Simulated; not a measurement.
The structure in question:

```yaml
crystal:
  lattice:
    - [5.07767, 0.00000, 0.00000]
    - [-2.53884, 4.39739, 0.00000]
    - [0.00000, 0.00000, 2.92168]
  atoms:
    - { symbol: Ti, position: [0.66667, 0.33333, 0.50000] }
    - { symbol: Ti, position: [0.33333, 0.66667, 0.50000] }
    - { symbol: Ti, position: [0.00000, 0.00000, 0.00000] }
    - { symbol: O, position: [0.60843, 0.60843, 0.00000] }
    - { symbol: O, position: [0.39157, 0.00000, 0.00000] }
    - { symbol: O, position: [0.00000, 0.39157, 0.00000] }
```

Q: Work out the structure from the coordinates.

A: The material is TiO. The symmetry is that of P-62m (No. 189), on a primitive hexagonal lattice. Content of the cell: 3 Ti, 3 O (Z = 3). The numbers of neighbours within bonding distance are Ti 5 to 11 (mean 9.0) and O 5. Some metal-metal contacts may not be counted.

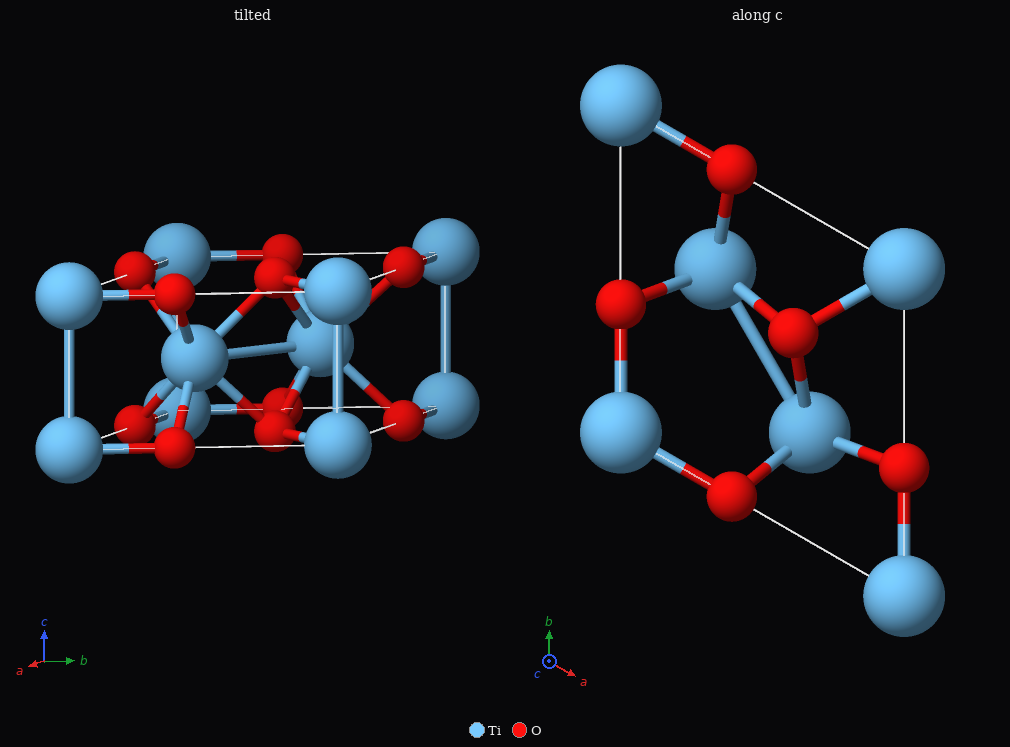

The figure gives a ball-and-stick picture of the atoms, viewed slightly off an axis and along the c axis. One conventional unit cell is framed, with atoms on its boundary repeated.

The initial geometry was a structure listed in the Materials Project. The cell was then strained or its atoms displaced on purpose. It was relaxed at fixed volume with DFT r2SCAN, scalar-relativistic, plane waves, PAW.

At this level of theory the cell isn't at rest (stretched, at -12 GPa), so its distances can differ from those at equilibrium, the more so the softer the solid.

Time and hardware: a run of the r2SCAN fixed-volume relaxation behind this (6 atoms in its input) took 2.5 min on one thread of Intel Xeon Platinum 8259CL (Skylake/Cascade Lake). The command was `dft run input.yaml --threads 1 --pin off --max-ram 2560MiB --backend cpu --events-out ev --progress --plain --runs-dir out`. The host was shared, and the program was a development build.
